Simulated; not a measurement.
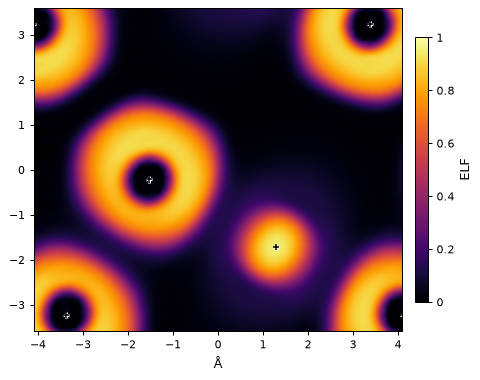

The ELF on a plane through atoms (crosses mark nuclei in the plane).

Level of theory: Kohn-Sham DFT of a periodic cell, PBE, built-in PAW.

Candidates:
A. CrBr₂, a = 7.49 Å, b = 3.66 Å, c = 6.51 Å, α = 90.00°, β = 96.41°, γ = 90.00°. Space group C2/m; a cell that goes back to a database of computed crystals (as listed there, or changed since), not necessarily the ambient phase; spin-polarised.
B. SrAs₂Pd₂, a = 4.48 Å, b = 4.48 Å, c = 10.51 Å, α = 90.00°, β = 90.00°, γ = 90.00°. Space group I4/mmm; a cell that goes back to a database of computed crystals (as listed there, or changed since), not necessarily the ambient phase; computed pressure about −3 GPa in this cell.

> Which candidate gave the map?

Candidate A: CrBr₂ on the (010) plane of the conventional cell, which holds Br and Cr.

Time and hardware: of two timed runs behind this (PBE single point; inputs of 3 to 5 atoms), the shorter needed 2.7 s of wall time and the longer 6.2 s, on 2 threads of Intel Xeon Platinum 8581C (Emerald Rapids). The hosts were shared, so the times are rough. The program was a development build.
